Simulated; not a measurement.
VF₂ (space group P4_2/mnm, No. 136). Coordinates: coordinates from a relaxation at fixed volume with the program, DFT PBE+U, scalar-relativistic, plane waves, PAW.

```
V F
1.0
     4.77795    0.00000    0.00000
     0.00000    4.77795    0.00000
     0.00000    0.00000    3.26732
V F
2 4
Direct
  0.00000 0.00000 0.00000
  0.50000 0.50000 0.50000
  0.30599 0.30599 0.00000
  0.19401 0.80599 0.50000
  0.69401 0.69401 0.00000
  0.80599 0.19401 0.50000
```

Bonds are taken as F–V below 2.4 Å; no other contact counts. Simplification: prune 0- and 1-connected atoms, fold 2-connected ones into links.

What net does this leave?

The result is a binodal (3,6)-connected, three-periodic net: F is a 3-connected node; V is a 6-connected node, in the ratio 2:1. It is the rtl net, known from rutile. It is a single net, without interpenetration.

| node | links | point symbol | coordination sequence |
| --- | --- | --- | --- |
| F | 3 | 4·6² | 3 14 19 62 51 144 |
| V | 6 | 4²·6¹⁰·8³ | 6 10 38 34 102 74 |

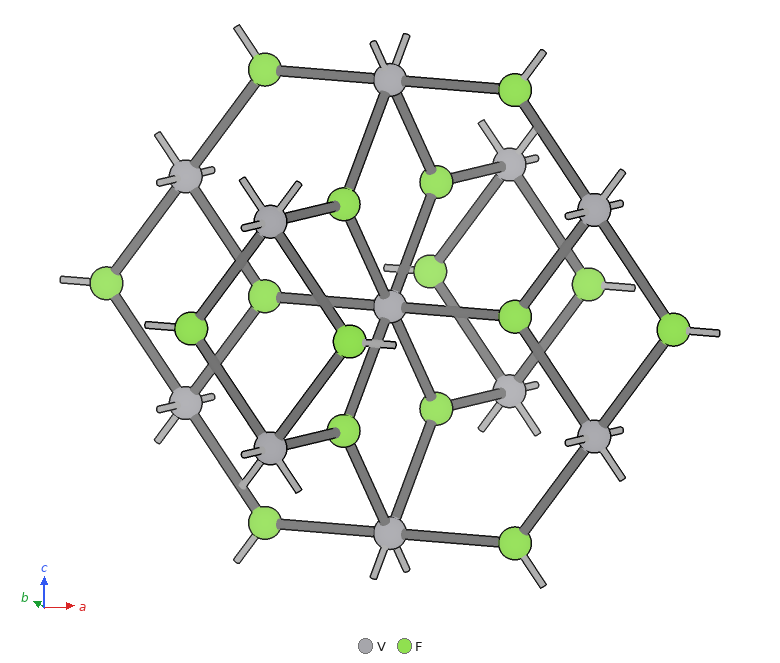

Nodes are coloured by element. Edges to nodes outside the piece are drawn as stubs.

Timing: the PBE+U fixed-volume relaxation behind this (6 atoms in its input) took 85 s (wall time) on one thread of Arm Neoverse V2. Launch command: `dft run input.yaml --threads 1 --pin off --max-ram 2560MiB --backend cpu --events-out ev --progress --plain --runs-dir out`. The host was shared, and the program was a development build.
